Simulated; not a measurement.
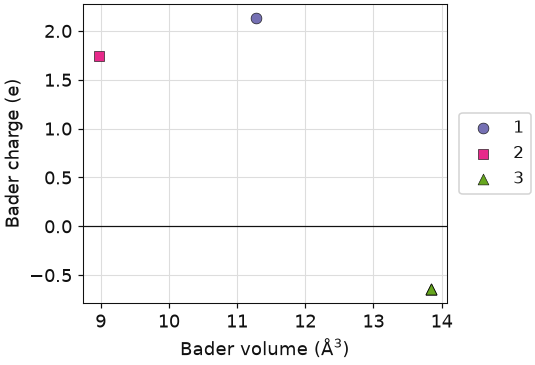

Bader charges of the atoms (positive: electrons lost), against the volumes of their basins.

Structure: MnPtF₆, space group R-3 (No. 148), 8 atoms in the cell, a database entry, rescaled.

Method: DFT with r2SCAN, PAW plane waves, Ueff = 1.98 eV on Mn d, spin-polarised, 4×4×4 k mesh, 500 eV cutoff.

Q: Which number is which element?

A: 1 is Pt; 2 is Mn; 3 is F. The Bader charges are Pt +2.13 e, Mn +1.74 e and F −0.65 e.

The atoms aren't at rest in this cell (largest force 1.5 eV/Å), so the relaxed material can differ. The cell is at 15 GPa in this functional. Spin-orbit coupling is left out, which matters for Pt.

Cost: the run behind this (8 atoms in its input) took 2.9 min (wall time) on one thread (processor not recorded). The program was a development build.
